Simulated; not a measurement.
BPO4, space group I-4 (No. 82), a = 4.177 Å, b = 4.177 Å, c = 6.662 Å, α = 90.00°, β = 90.00°, γ = 90.00°

| site | Wyckoff | x | y | z |
| --- | --- | --- | --- | --- |
| B | 2c | 0.0000 | 0.5000 | 0.2500 |
| P | 2a | 0.0000 | 0.0000 | 0.0000 |
| O | 8g | 0.1637 | 0.2605 | 0.1272 |

Source: coordinates from a relaxation at fixed volume with DFT PBE, scalar-relativistic, plane waves, PAW.

> Describe the coordination of P.

PO4: a slightly distorted tetrahedron (coordination number 4, S = 0.11; next best see-saw, S = 8.6). Bonds: 4 × P–O 1.54 Å. The next neighbour, not counted, lies at 2.67 Å.

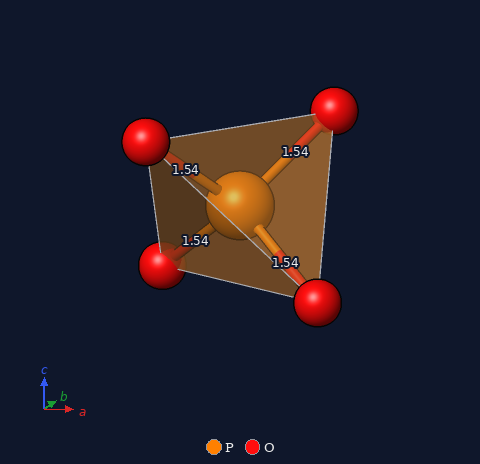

The polyhedron about P. Continuous shape measures are computed against ideal polyhedra (0 is ideal; above about 3 the distortion is strong).

Time and hardware: the PBE fixed-volume relaxation behind this (6 atoms in its input) took 89 s on one thread of Arm Neoverse V1. The host was shared with other jobs. The program was a development build.
